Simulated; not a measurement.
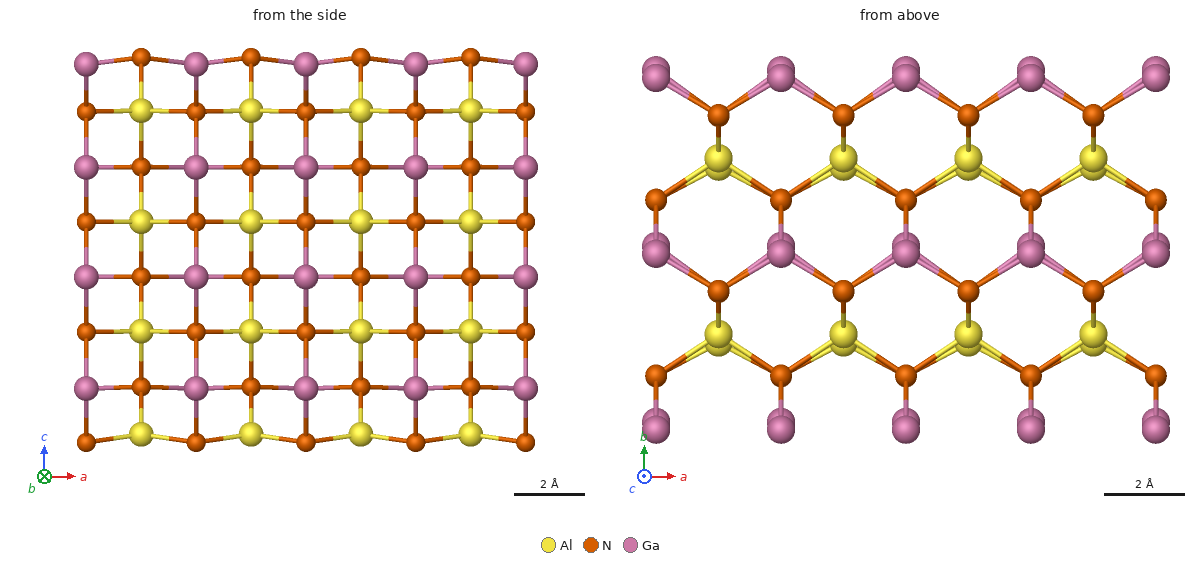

A ball-and-stick picture of a periodic slab, seen from the side and from above. The surface normal points up in side views; the vacuum is left out. 4×2 cells are drawn in the plane, with atoms at the edges repeated.

The cell holds 4 Al, 4 Ga, 8 N. The slab was cut from bulk AlGaN2 (P-4m2).

> How is each face terminated?

The top face ends in Ga and N, the bottom face in Al and N. The faces differ, so the slab can carry a dipole.

> Give the thickness from the bottom atom to the top atom.

About 11 Å from the lowest to the highest atom.

> Name the atomic layers in order from the top face down.

Eight planes: GaN / AlN / GaN / AlN / GaN / AlN / GaN / AlN.

> Index the surface.

(1 0 0).

Computational set-up: unnamed code, DFT PBEsol, scalar-relativistic, plane waves, PAW, a kinetic-energy cutoff of 420 eV, an 8×6×1 mesh of k-points, Gaussian smearing of 0.05 eV, no spin polarisation.

> State the positions of the band edges relative to the top vacuum level.

The valence edge lies 5.94 eV below it (ionisation potential) and the conduction edge 3.78 eV (electron affinity). These are Kohn-Sham band edges, only estimates of the true removal and addition energies, and on cut faces they can belong to dangling-bond states in place of the bulk bands.

Provenance: a structure based on an entry of the Materials Project, from which, or from its relaxed cell, a slab was cut. The atoms were relaxed in a fixed cell with DFT PBEsol, scalar-relativistic, plane waves, PAW.

Cost: the PBEsol relaxation behind this (16 atoms in its input) took 5 min on 2 threads of Intel Xeon at 2.5 GHz (Skylake/Cascade Lake), with a peak memory of 0.84 GiB. The command was `dft run input.yaml --threads 2 --pin off --max-ram 5120MiB --backend cpu --events-out ev --progress --plain --runs-dir out`. The host was shared, so the time is rough. The program was a development build.
